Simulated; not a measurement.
## Energy of Si along a strain of the cell

System: Si (Ibca, 8 atoms in the cell).
Method: DFT r2SCAN, scalar-relativistic, plane waves, PAW, no spin polarisation.

The 5 runs differ only in the geometry, by a strain of the cell at fixed fractional positions. Against run 3, the strain is εxx = η and εyy = η. The structure derives from an entry of the Crystallography Open Database.

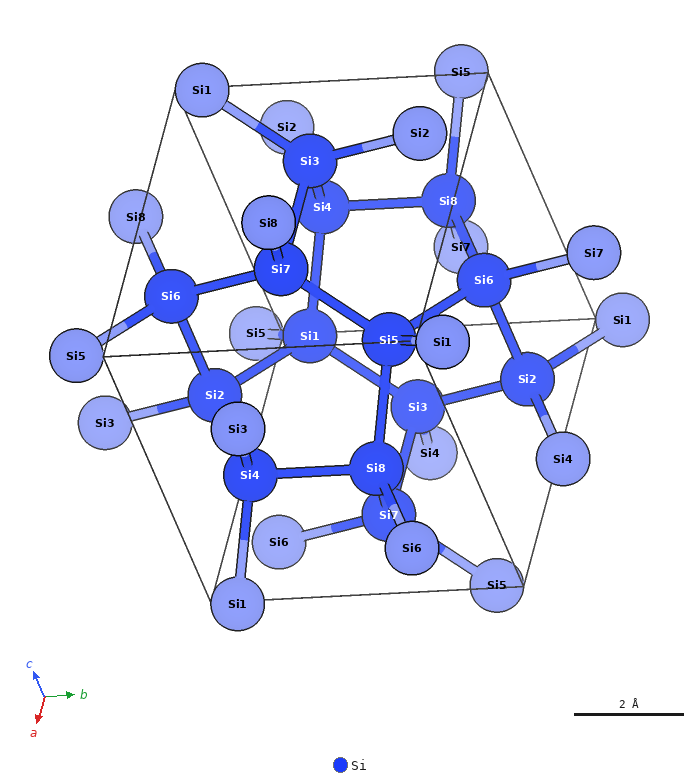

Figure 1. The structure of run 3 (ball-and-stick view of the cell of the calculation, seen at an oblique angle; neighbours outside the cell are drawn fainter; atoms are numbered from 1 in the order of the input). An atom can appear more than once, as a periodic image.

### Input of run 3
```yaml
crystal:
  lattice:
    - [-3.3236145463, 3.3236145463, 3.40670491]
    - [3.3236145463, -3.3236145463, 3.40670491]
    - [3.3236145463, 3.3236145463, -3.40670491]
  atoms:
    - { symbol: Si, position: [0.2013996517, 0.2013996517, 0.2013996517] }
    - { symbol: Si, position: [0.5, 0.0, 0.2986003483] }
    - { symbol: Si, position: [0.2986003483, 0.5, 0.0] }
    - { symbol: Si, position: [0.0, 0.2986003483, 0.5] }
    - { symbol: Si, position: [0.7986003483, 0.7986003483, 0.7986003483] }
    - { symbol: Si, position: [0.5, 0.0, 0.7013996517] }
    - { symbol: Si, position: [0.7013996517, 0.5, 0.0] }
    - { symbol: Si, position: [0.0, 0.7013996517, 0.5] }
basis:
  ecutwfc: 500
kpoints:
  mp_grid: { grid: [8, 8, 8] }
hamiltonian:
  xc: r2scan
scf:
  occupations: { method: gaussian, width: 0.15 }
output:
  forces: true
  stress: true
  eigenvalues: true
```

Command:
```bash
dft run input.yaml --threads 2 --pin off --max-ram 5120MiB --backend cpu --events-out ev --progress --plain --runs-dir out
```

Lattice vectors (Å) and fractional positions of run 3:
```
  -3.323615    3.323615    3.406705
   3.323615   -3.323615    3.406705
   3.323615    3.323615   -3.406705
Si  0.201400  0.201400  0.201400
Si  0.500000 -0.000000  0.298600
Si  0.298600  0.500000  0.000000
Si  0.000000  0.298600  0.500000
Si  0.798600  0.798600  0.798600
Si  0.500000 -0.000000  0.701400
Si  0.701400  0.500000  0.000000
Si  0.000000  0.701400  0.500000
```

Run 2 differs from it as follows:
```diff
-    - [-3.3236145463, 3.3236145463, 3.40670491]
-    - [3.3236145463, -3.3236145463, 3.40670491]
-    - [3.3236145463, 3.3236145463, -3.40670491]
+    - [-3.2405241826, 3.2405241826, 3.40670491]
+    - [3.2405241826, -3.2405241826, 3.40670491]
+    - [3.2405241826, 3.2405241826, -3.40670491]
```

### Results, with one run withheld

```csv
run,strain parameter η (%),"free energy per atom, from the lowest run given (meV)",pressure (GPa)
1,−5.0000,69.99,9.66
2,−2.5000,?,?
3,0.0000,0.00,−2.37
4,2.5000,23.05,−6.47
5,5.0000,75.83,−9.58
```

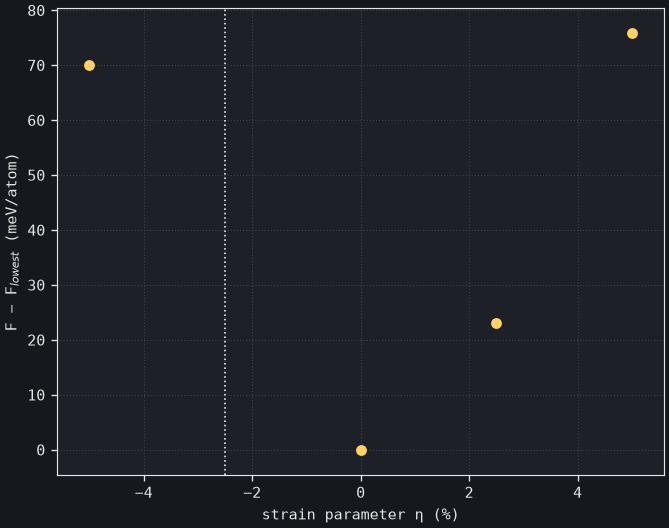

Figure 2. Free energy per atom of the runs given; the dotted line marks run 2.

Estimate the energy of run 2 from the others.

A quadratic polynomial in the coordinate, fitted to the 4 runs given, misses them by at most 1.96 meV per atom. With x = η − 0.6250, it reads F = 3.0135 + 4.2662 x + 2.8675 x² (meV per atom). At run 2 it gives 17.68 meV per atom, and the run itself gives 13.28. The fit has its minimum at η = −0.1189 %. The fit misses that run by 4.40 meV per atom.

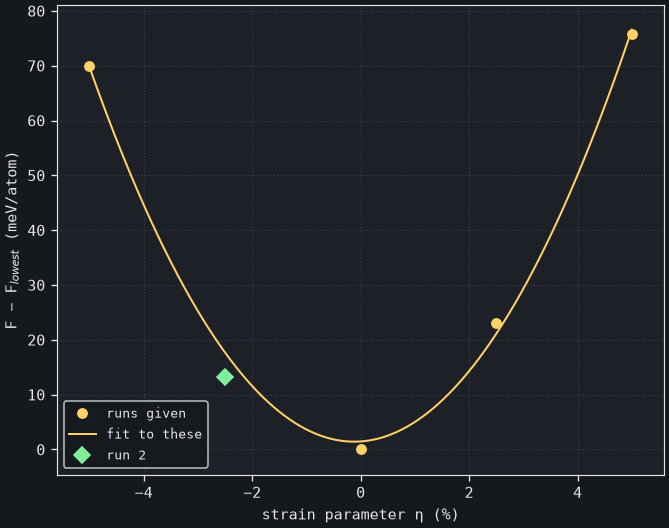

Figure 3. The fit and the withheld run.

### Output, shortened to warnings, some set-up lines, iterations and results (run 2)
```
Basis set: ecut = 500 eV, 3673 PW (Γ), exchange–correlation on 180×180×180 points (64 copies of the dense FFT grid, shifted against one another)
Symmetry: 8 space group operations
k-points: 95 of 512
Initial density: superposition of atomic densities (neutral atoms: chi_scale 0, normalization atom), corrected by the library's trained network
[...]
SCF iter   1: F=—  HF=-5110.789952 eV  |F-HF|=—  |Δ(HF+E_count)|=         —  Δρ=5.00e-3  dr2=3.24e-2  dr2_τ=5.38e-2  ethr=1.77e-3  ⟨swp⟩=6.9  Hψ=13354  notcnv=0
SCF iter   2: F=—  HF=-5110.880218 eV  |F-HF|=—  |Δ(HF+E_count)|=   9.03e-2  Δρ=3.43e-3  dr2=1.51e-2  dr2_τ=4.48e-5  ethr=1.01e-4  ⟨swp⟩=2.0  Hψ=4592  notcnv=0  defer=7
SCF iter   3: F=—  HF=-5110.879534 eV  |F-HF|=—  |Δ(HF+E_count)|=   6.84e-4  Δρ=5.94e-4  dr2=3.77e-4  dr2_τ=1.10e-5  ethr=4.71e-5  ⟨swp⟩=2.9  Hψ=3581  notcnv=0  defer=7
SCF iter   4: F=—  HF=-5110.879831 eV  |F-HF|=—  |Δ(HF+E_count)|=   2.97e-4  Δρ=2.00e-4  dr2=4.99e-5  dr2_τ=3.08e-7  ethr=1.18e-6  ⟨swp⟩=2.6  Hψ=3617  notcnv=0  defer=7
SCF iter   5: F=—  HF=-5110.879918 eV  |F-HF|=—  |Δ(HF+E_count)|=   8.70e-5  Δρ=3.96e-5  dr2=2.00e-6  dr2_τ=1.41e-8  ethr=1.56e-7  ⟨swp⟩=2.0  Hψ=3600  notcnv=0  defer=7
SCF iter   6: F=-5110.879920 eV  HF=-5110.879919 eV  |F-HF|=9.75e-8  |Δ(HF+E_count)|=   1.64e-6  Δρ=8.73e-6  dr2=8.11e-8  dr2_τ=1.21e-9  ethr=3.13e-10  ⟨swp⟩=8.4  Hψ=12793  …
SCF 1 converged in 6 iterations: F = -5110.879920 eV  dr2 = 8.11e-8
SCF converged after 6 iterations
Free energy (F): -5110.879920 eV
Harris-Foulkes:  -5110.879919 eV  (|F-HF|=9.75e-8)
Internal energy: -5110.874185 eV  (E = F + TS)
E sigma→0 (E₀):  -5110.877052 eV
Entropy (-TS):   -0.005734 eV (-0.717 meV/atom)
Fermi energy:    7.849924 eV
--- Per-component energies (eV) ---
  E_band       = 65.836337
  E_kinetic    = 327.498731
  E_local      = -133.603850  (includes V_loc(G=0)·N_el)
  E_nonlocal   = 200.567280
  E_hartree    = 38.059893
  E_xc         = -414.092362
  E_vxc        = -400.677339  (∫ρ·V_xc dr)
  E_paw        = -4155.760182  (= ΣΔE_a)
  E_vpaw       = -19.628739  (= ΣTr[D̂ρ^β])
  E_aug_tail   = 0.000035  (compensation charges beyond the density's cutoff)
  E_vtau       = 15.560323  (kinetic-family band-sum trace: ∫τ·v_τ [+ j·A + Jᵃ·Aᵃ] dr)
  E_ewald      = -972.932267
  E_core_change = -0.611464  (= ΣΔE_core)
  E_smearing   = -0.005734  (= −TS)
  E_closure    = 0.000000  (closes the sum)
  Σ components = -5110.879920   (vs F -5110.879920, Δ=0.00e0)
--- Forces (eV/Å), atoms counted from 1 ---
  atom   1  Si     0.19234827    -0.15672052     0.21831808
  atom   2  Si    -0.19234827     0.15672052     0.21831808
  atom   3  Si     0.19234827     0.15672052    -0.21831808
  atom   4  Si    -0.19234827    -0.15672052    -0.21831808
  atom   5  Si    -0.19234827     0.15672052    -0.21831808
  atom   6  Si     0.19234827    -0.15672052    -0.21831808
  atom   7  Si    -0.19234827    -0.15672052     0.21831808
  atom   8  Si     0.19234827     0.15672052     0.21831808
  max |Σ_I F_I| component: 2.78e-17 eV/Å
--- Stress (GPa, compression-positive) ---
        5.795989       0.000000       0.000000
        0.000000       5.997646       0.000000
        0.000000       0.000000      -2.982976
  P = ⅓ Tr σ = 2.9369 GPa (29.369 kbar)
```

Run times: 5 timed runs behind this (r2SCAN single point; inputs of 8 atoms) took 3.9 to 10 s of wall time each (median 9.1 s), on 2 threads of Intel Xeon 6975P-C (Granite Rapids). The hosts were shared, and the program was a development build.
